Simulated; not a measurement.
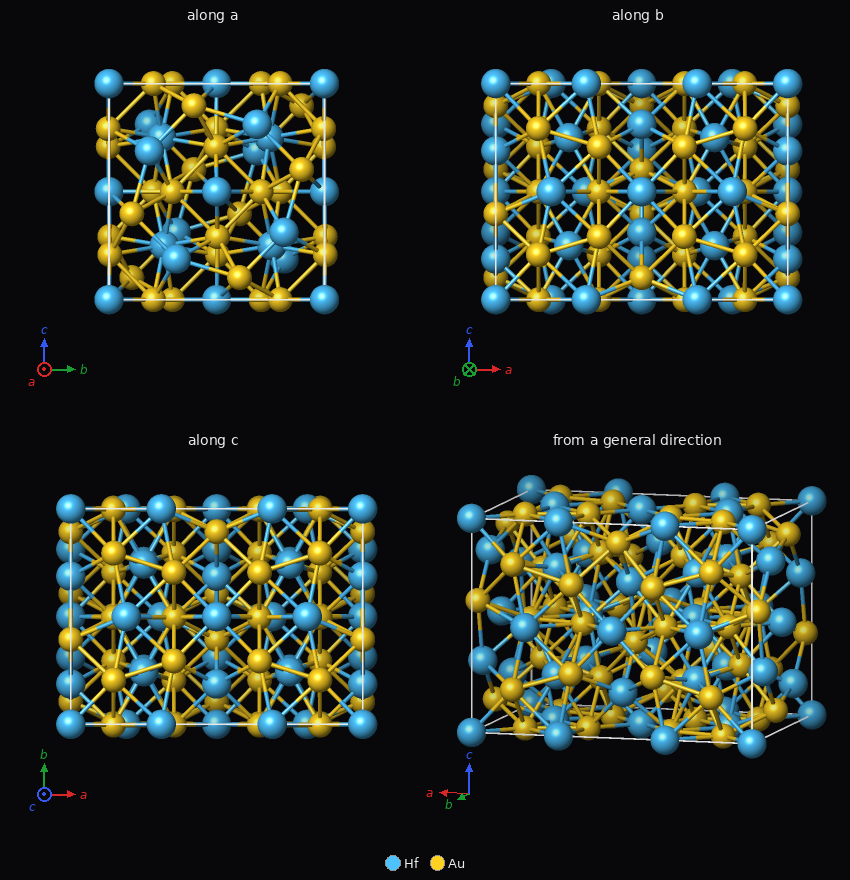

View along the a axis, along the b axis, along the c axis and from a general direction, drawn as a ball-and-stick model. The wireframe shows the conventional unit cell.

Cell parameters: a = 13.39 Å, b = 9.88 Å, c = 9.91 Å, α = 90.00°, β = 90.00°, γ = 90.00°.

Bonds shown: Au–Au up to 3.22 Å, Au–Hf up to 3.25 Å (cut-off distances).

The composition is Hf7Au10.

> Lattice type?

Base-centred orthorhombic.

> Describe the bonded network.

The bonds build a three-dimensional framework.

The model was built from a structure listed in the Materials Project. The geometry comes from a coarse first relaxation with DFT PBE, scalar-relativistic, plane waves, PAW.

Cost: the PBE cell relaxation behind this (34 atoms in its input) took 2.4 min of wall time on 8 threads of Arm Neoverse V2, with a peak memory of 6.8 GiB. The host was shared with other jobs. The program was a development build.
